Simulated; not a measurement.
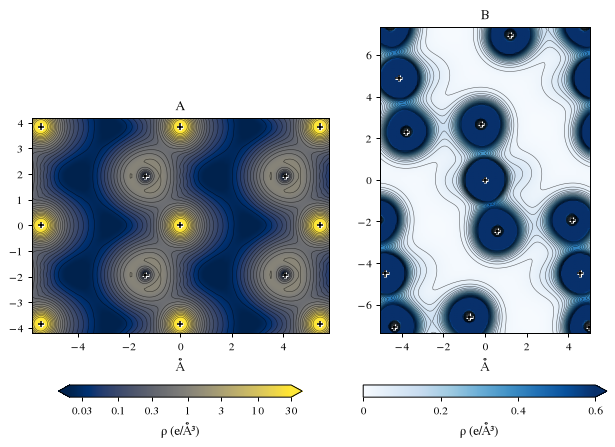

The valence electron density of 2 systems, each on a plane through atoms (crosses mark nuclei in the plane).

The calculation used DFT PBE, scalar-relativistic, plane waves, PAW.

System 1: ZnS, the (110) plane of the conventional cell. Space group F-43m.

System 2: ZrSn8S18 (cell with a defect), the (011̄) plane of the calculation cell. 

```cif
data_structure
_symmetry_space_group_name_H-M 'P 1'
_symmetry_Int_Tables_number 1
_cell_length_a 9.3678
_cell_length_b 9.3678
_cell_length_c 9.3678
_cell_angle_alpha 72.734
_cell_angle_beta 72.734
_cell_angle_gamma 72.734
_cell_volume 729.76
loop_
_atom_site_label
_atom_site_type_symbol
_atom_site_fract_x
_atom_site_fract_y
_atom_site_fract_z
_atom_site_occupancy
Zr1 Zr 0.65384 0.98656 0.32134 1
Sn1 Sn 0.67007 0.33330 0.00230 1
Sn2 Sn 0.33484 0.00261 0.66820 1
Sn3 Sn 0.67008 0.66742 0.66819 1
Sn4 Sn 0.33482 0.33333 0.33753 1
Sn5 Sn 0.00073 0.00258 0.00227 1
Sn6 Sn 0.33308 0.66565 0.00053 1
Sn7 Sn 0.00280 0.33535 0.67026 1
Sn8 Sn 0.00071 0.66740 0.33750 1
S1 S 0.47798 0.15346 0.14544 1
S2 S 0.48707 0.48333 0.81822 1
S3 S 0.15092 0.15140 0.48630 1
S4 S 0.47803 0.81060 0.48832 1
S5 S 0.15077 0.48332 0.15450 1
S6 S 0.81882 0.15140 0.81837 1
S7 S 0.15077 0.81958 0.81819 1
S8 S 0.81883 0.48347 0.48630 1
S9 S 0.82082 0.81059 0.14551 1
S10 S 0.18268 0.85010 0.18498 1
S11 S 0.18543 0.18444 0.85291 1
S12 S 0.84455 0.85348 0.51199 1
S13 S 0.18543 0.51801 0.51936 1
S14 S 0.84457 0.17710 0.18836 1
S15 S 0.51755 0.85012 0.85016 1
S16 S 0.85192 0.51799 0.85289 1
S17 S 0.52091 0.17713 0.51201 1
S18 S 0.51754 0.51526 0.18501 1
```

Question: Which map belongs to which system?

Answer: Panel A is system 1, ZnS: the plane holds Zn and S. Zn–S (2.36 Å): the density is about 0.5 e/Å³ at the midpoint. Panel B is system 2, ZrSn8S18: the plane holds Zr, Sn and S. Zr–S (2.54 Å): ρ is about 0.49 e/Å³ halfway.

Wall time of the runs: PBE cell relaxation (2 atoms), 7 s on 2 threads of Arm Neoverse V1; PBE relaxation (27 atoms), 54 s on 4 threads of Intel Xeon 6975P-C (Granite Rapids). Launch command of the longer: `dft run input.yaml --threads 4 --pin off --max-ram 10240MiB --backend cpu --events-out ev --progress --plain --runs-dir out`. This isn't a like-for-like benchmark. The hosts were shared, so the times are rough. The program was a development build.
